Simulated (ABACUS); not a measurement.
Run report: GaSb, band-structure run (part 2 of 3)

Continued. System: GaSb (F-43m, 2 atoms in the cell). Method: Kohn-Sham DFT of a periodic cell, PBE, spin-orbit coupling, PseudoDojo NC FR 0.4 PBE stringent, no spin polarisation (ABACUS 3.10.1); cutoff 1551.05 eV, 5×5×5 k-mesh, fermi-dirac of 0.05 eV. The structure derives from an entry of the Crystallography Open Database.

Geometry of the input (Å; fractional positions):
```
4.3261  0.0000  0.0000
2.1630  3.7465  0.0000
2.1630  1.2488  3.5322
Sb 0.7500  0.7500  0.7500
Ga 0.0000  0.0000  0.0000
```

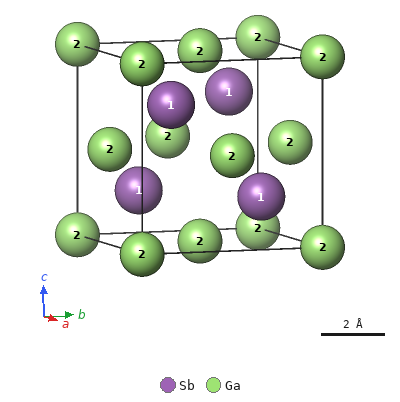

Figure 1. The structure (spheres-only view of the cell 4 times as large as that of the calculation, set on its symmetry axes, seen slightly off an axis; atoms are numbered from 1 in the order of the input).

**The program's output, continued**
```
 LCAO ALGORITHM --------------- ION=   1  ELEC=   1--------------------------------
total magnetism (Bohr mag/cell)	-2.27434e-15	6.27776e-16	1.79502e-15
       absolute magnetism (Bohr mag/cell) = 6.35198e-15

 Density error is 0.0209875963221
----------------------------------------------------------
     Energy           Rydberg                 eV
----------------------------------------------------------
 E_KohnSham     -1002.4035622841     -13638.4001425612
 E_Harris       -1003.3050001860     -13650.6648344207
 E_Fermi        0.7061352978         9.6074636096
----------------------------------------------------------

 LCAO ALGORITHM --------------- ION=   1  ELEC=   2--------------------------------
total magnetism (Bohr mag/cell)	8.57932e-16	5.52727e-16	-5.27231e-15
       absolute magnetism (Bohr mag/cell) = 7.33002e-15

 Density error is 0.0130889209072
----------------------------------------------------------
     Energy           Rydberg                 eV
----------------------------------------------------------
 E_KohnSham     -1002.4037750505     -13638.4030373976
 E_Harris       -1002.3980093704     -13638.3245912943
 E_Fermi        0.7106331907         9.6686605813
----------------------------------------------------------

 LCAO ALGORITHM --------------- ION=   1  ELEC=   3--------------------------------
total magnetism (Bohr mag/cell)	-1.20049e-16	-1.98393e-16	3.13538e-15
       absolute magnetism (Bohr mag/cell) = 5.07947e-15

 Density error is 0.00391480734546
----------------------------------------------------------
     Energy           Rydberg                 eV
----------------------------------------------------------
 E_KohnSham     -1002.4040668703     -13638.4070078094
 E_Harris       -1002.0041608905     -13632.9660078196
 E_Fermi        0.7173607453         9.7601936578
----------------------------------------------------------

 LCAO ALGORITHM --------------- ION=   1  ELEC=   4--------------------------------
total magnetism (Bohr mag/cell)	-4.68558e-16	-7.21808e-16	-1.59203e-15
       absolute magnetism (Bohr mag/cell) = 6.24711e-15

 Density error is 0.000524129589809
----------------------------------------------------------
     Energy           Rydberg                 eV
----------------------------------------------------------
 E_KohnSham     -1002.4041154421     -13638.4076686623
 E_Harris       -1002.2951451071     -13636.9250511929
 E_Fermi        0.7206628820         9.8051215319
----------------------------------------------------------

 LCAO ALGORITHM --------------- ION=   1  ELEC=   5--------------------------------
total magnetism (Bohr mag/cell)	8.91106e-16	-7.39817e-16	8.92623e-16
       absolute magnetism (Bohr mag/cell) = 4.72695e-15

 Density error is 0.000217038542729
----------------------------------------------------------
     Energy           Rydberg                 eV
----------------------------------------------------------
 E_KohnSham     -1002.4041222104     -13638.4077607504
 E_Harris       -1002.3889750234     -13638.2016726973
 E_Fermi        0.7213673805         9.8147067268
----------------------------------------------------------

 LCAO ALGORITHM --------------- ION=   1  ELEC=   6--------------------------------
total magnetism (Bohr mag/cell)	-2.98401e-16	-1.46155e-15	9.03855e-16
       absolute magnetism (Bohr mag/cell) = 4.77404e-15

 Density error is 2.67274930487e-05
----------------------------------------------------------
     Energy           Rydberg                 eV
----------------------------------------------------------
 E_KohnSham     -1002.4041225097     -13638.4077648213
 E_Harris       -1002.3940386476     -13638.2705668397
 E_Fermi        0.7216371260         9.8183768014
----------------------------------------------------------

 LCAO ALGORITHM --------------- ION=   1  ELEC=   7--------------------------------
total magnetism (Bohr mag/cell)	4.15726e-16	-3.15588e-16	-9.83204e-16
       absolute magnetism (Bohr mag/cell) = 6.14485e-15

 Density error is 1.1235037084e-05
----------------------------------------------------------
     Energy           Rydberg                 eV
----------------------------------------------------------
 E_KohnSham     -1002.4041225400     -13638.4077652349
 E_Harris       -1002.4025598187     -13638.3865033201
 E_Fermi        0.7216647075         9.8187520675
----------------------------------------------------------

 LCAO ALGORITHM --------------- ION=   1  ELEC=   8--------------------------------
total magnetism (Bohr mag/cell)	-1.05069e-16	-8.69468e-16	-1.58579e-16
       absolute magnetism (Bohr mag/cell) = 5.09936e-15

 Density error is 1.89575183797e-06
----------------------------------------------------------
     Energy           Rydberg                 eV
----------------------------------------------------------
 E_KohnSham     -1002.4041225409     -13638.4077652458
 E_Harris       -1002.4042442433     -13638.4094210932
 E_Fermi        0.7216812320         9.8189768953
----------------------------------------------------------

 LCAO ALGORITHM --------------- ION=   1  ELEC=   9--------------------------------
total magnetism (Bohr mag/cell)	-2.62634e-16	6.78881e-16	-1.48676e-15
       absolute magnetism (Bohr mag/cell) = 7.25483e-15

 Density error is 5.21925604896e-07
----------------------------------------------------------
     Energy           Rydberg                 eV
----------------------------------------------------------
 E_KohnSham     -1002.4041225408     -13638.4077652447
 E_Harris       -1002.4042927680     -13638.4100813045
 E_Fermi        0.7216831905         9.8190035417
----------------------------------------------------------

 LCAO ALGORITHM --------------- ION=   1  ELEC=  10--------------------------------
total magnetism (Bohr mag/cell)	-1.19872e-15	6.61575e-16	1.53161e-15
       absolute magnetism (Bohr mag/cell) = 5.89752e-15

 Density error is 1.43440288454e-07
----------------------------------------------------------
     Energy           Rydberg                 eV
----------------------------------------------------------
 E_KohnSham     -1002.4041225409     -13638.4077652461
 E_Harris       -1002.4041166303     -13638.4076848292
 E_Fermi        0.7216823418         9.8189919949
----------------------------------------------------------

 LCAO ALGORITHM --------------- ION=   1  ELEC=  11--------------------------------
total magnetism (Bohr mag/cell)	1.93348e-17	5.02716e-16	3.87165e-17
       absolute magnetism (Bohr mag/cell) = 6.65827e-15

 Density error is 9.7448916184e-09
----------------------------------------------------------
     Energy           Rydberg                 eV
----------------------------------------------------------
 E_KohnSham     -1002.4041225408     -13638.4077652447
 E_KS(sigma->0) -1002.4040697932     -13638.4070475767
 E_Harris       -1002.4041236220     -13638.4077799558
 E_band         -131.0449461568      -1782.9579618359
 E_one_elec     -840.9003631060      -11441.0363885104
 E_Hartree      411.1888677211       5594.5115551754
 E_xc           -121.0161284992      -1646.5088974889
 E_Ewald        -451.6763931615      -6145.3725990847
 E_entropy(-TS) -0.0001054952        -0.0014353361
 E_descf        0.0000000000         0.0000000000
 E_exx          0.0000000000         0.0000000000
 E_Fermi        0.7216823085         9.8189915418
----------------------------------------------------------

 charge density convergence is achieved
 final etot is -13638.407765 eV
 EFERMI = 9.8189915418 eV
The vacuum level is 11.904972733 eV

 STATE ENERGY(eV) AND OCCUPATIONS    NSPIN == 4
 1/125 kpoint (Cartesian) = 0.0000 0.0000 0.0000 (1956 pws)
       1       -134.434     0.00800000
       2       -134.434     0.00800000
       3       -134.375     0.00800000
       4       -134.375     0.00800000
       5       -93.1670     0.00800000
       6       -93.1670     0.00800000
       7       -87.5771     0.00800000
       8       -87.5771     0.00800000
       9       -84.7027     0.00800000
      10       -84.7027     0.00800000
      11       -84.7027     0.00800000
      12       -84.7027     0.00800000
      13       -83.9630     0.00800000
      14       -83.9630     0.00800000
      15       -83.9630     0.00800000
      16       -83.9630     0.00800000
      17       -19.9177     0.00800000
      18       -19.9177     0.00800000
      19       -19.9177     0.00800000
      20       -19.9177     0.00800000
      21       -18.6916     0.00800000
      22       -18.6916     0.00800000
      23       -18.6767     0.00800000
      24       -18.6767     0.00800000
      25       -18.6767     0.00800000
      26       -18.6767     0.00800000
      27       -5.74797     0.00800000
      28       -5.74797     0.00800000
      29       -5.74797     0.00800000
      30       -5.74797     0.00800000
      31       -5.31132     0.00800000
      32       -5.31132     0.00800000
      33       -5.27851     0.00800000
      34       -5.27851     0.00800000
      35       -5.27851     0.00800000
      36       -5.27851     0.00800000
      37       -1.88521     0.00800000
      38       -1.88521     0.00800000
      39        9.13370     0.00799999
      40        9.13370     0.00799999
      41        9.68627     0.00747432
      42        9.68627     0.00747432
      43        9.81484     0.00416607
      44        9.81484     0.00416607
      45        9.81484     0.00416607
      46        9.81484     0.00416607
      47        12.2737    3.81982e-24
      48        12.2737    3.81982e-24
      49        12.4931    4.74193e-26
      50        12.4931    4.74193e-26
      51        12.4931    4.74193e-26
      52        12.4931    4.74193e-26
      53        16.1859    3.99183e-58
      54        16.1859    3.99183e-58
      55        18.3380    8.08793e-77
      56        18.3380    8.08793e-77
      57        18.3380    8.08793e-77
      58        18.3380    8.08793e-77
      59        20.3406        0.00000
      60        20.3406        0.00000
      61        20.4613        0.00000
      62        20.4613        0.00000
      63        20.4613        0.00000
      64        20.4613        0.00000
      65        28.8416        0.00000
      66        28.8416        0.00000

 2/125 kpoint (Cartesian) = 0.046231 -0.026692 -0.018874 (1984 pws)
       1       -134.434     0.00800000
       2       -134.434     0.00800000
       3       -134.375     0.00800000
       4       -134.375     0.00800000
       5       -93.1671     0.00800000
       6       -93.1671     0.00800000
       7       -87.5773     0.00800000
       8       -87.5773     0.00800000
       9       -84.7029     0.00800000
      10       -84.7029     0.00800000
      11       -84.7025     0.00800000
      12       -84.7025     0.00800000
      13       -83.9631     0.00800000
      14       -83.9631     0.00800000
      15       -83.9631     0.00800000
      16       -83.9631     0.00800000
      17       -19.9174     0.00800000
      18       -19.9174     0.00800000
      19       -19.9167     0.00800000
      20       -19.9167     0.00800000
      21       -18.6905     0.00800000
      22       -18.6905     0.00800000
      23       -18.6768     0.00800000
      24       -18.6768     0.00800000
      25       -18.6757     0.00800000
      26       -18.6755     0.00800000
      27       -5.74947     0.00800000
      28       -5.74923     0.00800000
      29       -5.74923     0.00800000
      30       -5.74486     0.00800000
      31       -5.31111     0.00800000
      32       -5.31111     0.00800000
      33       -5.28262     0.00800000
      34       -5.28262     0.00800000
      35       -5.27775     0.00800000
      36       -5.27285     0.00800000
      37       -1.48566     0.00800000
      38       -1.48566     0.00800000
      39        6.33550     0.00800000
      40        6.33550     0.00800000
      41        8.85594     0.00800000
      42        8.85594     0.00800000
      43        9.27387     0.00799985
      44        9.27417     0.00799985
      45        10.5981    1.36791e-09
      46        10.5981    1.36791e-09
      47        13.0306    1.01699e-30
      48        13.0306    1.01699e-30
      49        13.2057    3.06679e-32
      50        13.2151    2.54138e-32
      51        14.1747    1.17378e-40
      52        14.1747    1.17378e-40
      53        17.5706    3.74772e-70
      54        17.5706    3.74772e-70
      55        17.5786    3.19181e-70
      56        17.6078    1.78045e-70
      57        17.8119    3.00465e-72
      58        17.8119    3.00465e-72
      59        20.5138        0.00000
      60        20.5138        0.00000
      61        23.6371        0.00000
      62        23.6371        0.00000
      63        23.7276        0.00000
      64        23.7545        0.00000
      65        27.9074        0.00000
      66        27.9074        0.00000
```

Timing: the PBE band structure with spin-orbit coupling behind this (2 atoms in its input) took 34 s of wall time on 4 MPI ranks of Intel Xeon Platinum 8375C (Ice Lake). The host was shared with other jobs.
